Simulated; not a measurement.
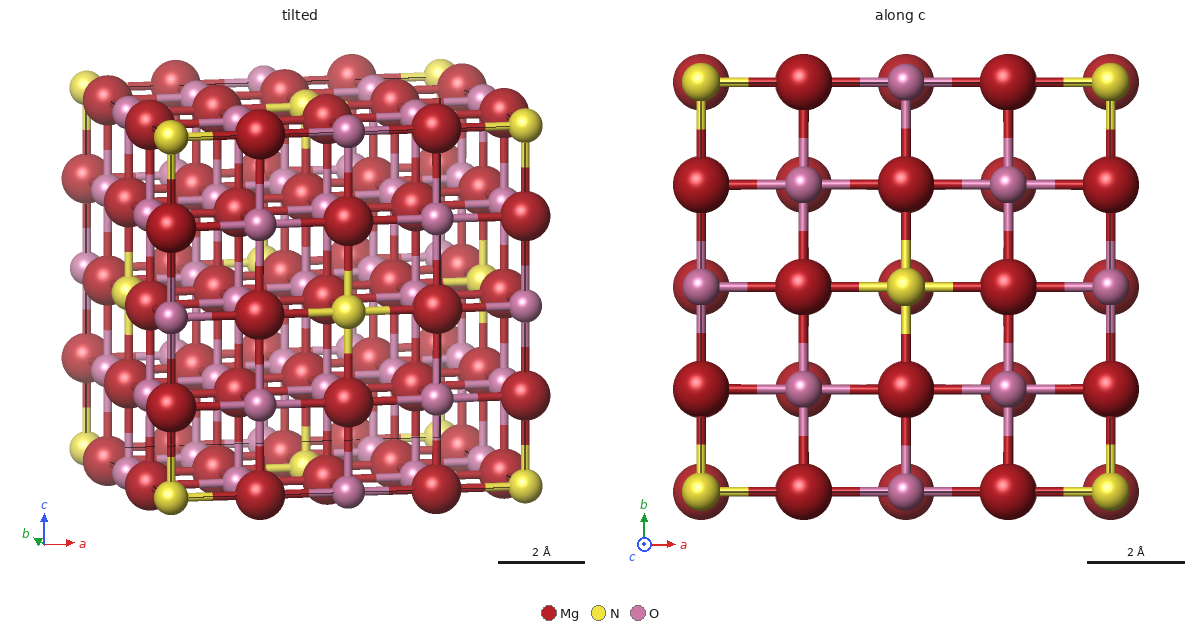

Structure drawing (ball-and-stick), viewed slightly off an axis and along the c axis. One conventional unit cell is framed, with atoms on its boundary repeated.

The composition is Mg8NO7.

To which atoms is each O bonded?

Six Mg in an octahedral arrangement at about 2.1 Å.

What is the topology of the bonding, in broad terms?

The bonds build a three-dimensional framework.

Origin of the cell: a structure listed in the Materials Project, repeated into a supercell with a point defect put in. The atoms were relaxed in a fixed cell with the program, DFT PBE, scalar-relativistic, plane waves, PAW.

Time and hardware: the PBE relaxation behind this took 14 s of wall time on 4 threads of Intel Xeon at 2.7 GHz. Shared host; development build.
